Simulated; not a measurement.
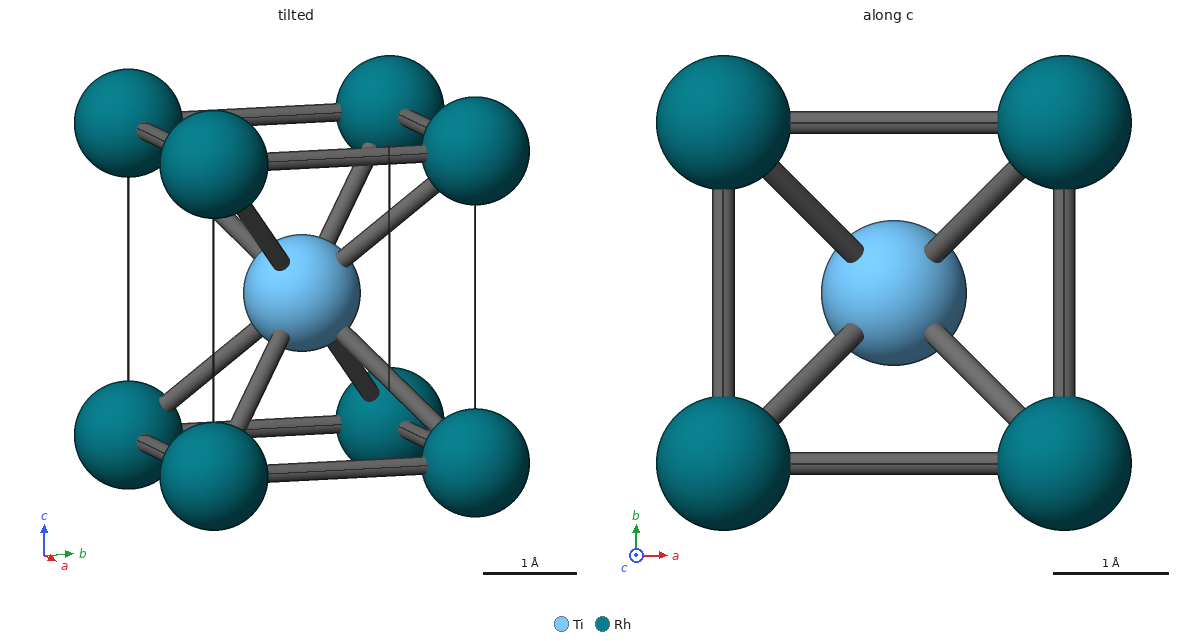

This ball-and-stick model is shown slightly off an axis and along the c axis. The conventional unit cell is outlined; an atom on or near a face, edge or corner is repeated at each equivalent position.

TiRh, space group P4/mmm (No. 123), a = 2.966 Å, b = 2.966 Å, c = 3.407 Å, α = 90.00°, β = 90.00°, γ = 90.00°. The structure was taken from a structure as deposited in the Crystallography Open Database. Earlier steps of the study may have refined or changed the cell and positions. The program was used for an electronic-structure calculation on it.

This one geometry was computed with an electronic-structure code (DFT, plane waves, PAW) at four levels of theory: PBEsol, r2SCAN, PBE and PBE with spin-orbit coupling.

Question: Which level gives the highest pressure at this volume, and what does that say about its equilibrium volume?

Answer: Highest: PBE (0.0 GPa) and PBE with spin-orbit coupling (0.0 GPa), which points to the largest equilibrium volume. Lowest, with the smallest volume: PBEsol (-7.3 GPa). Levels within 0.5 GPa of each other can't be told apart.

Question: How does the band gap change with the level of theory?

Answer: All levels give a metal.

Question: Collect the results in a table.

Answer:
| level | cutoff (eV) | k-mesh of the run's cell | gap (eV) | pressure (GPa) |
| --- | --- | --- | --- | --- |
| PBEsol | 420 | 14×14×12 | metal | -7.3 |
| r2SCAN | 500 | 14×14×12 | metal | -3.6 |
| PBE | 420 | 14×14×12 | metal | 0.0 |
| PBE with spin-orbit coupling | 420 | 14×14×12 | metal | 0.0 |

Gaps are taken on the k-mesh, the band path or extra points of each run.

Wall-clock times with 2 atoms in the input: PBE single point, 28 s; PBEsol single point, 29 s; r2SCAN single point, 53 s; PBE single point with spin-orbit coupling, 73 s. They ran on one thread of Arm Neoverse V2. Launch command: `dft run input.yaml --threads 1 --pin off --max-ram 2560MiB --backend cpu --events-out ev --progress --plain --runs-dir out`. Each time covers all that its run computed. The hosts were shared, so the times are rough. The program was a development build.
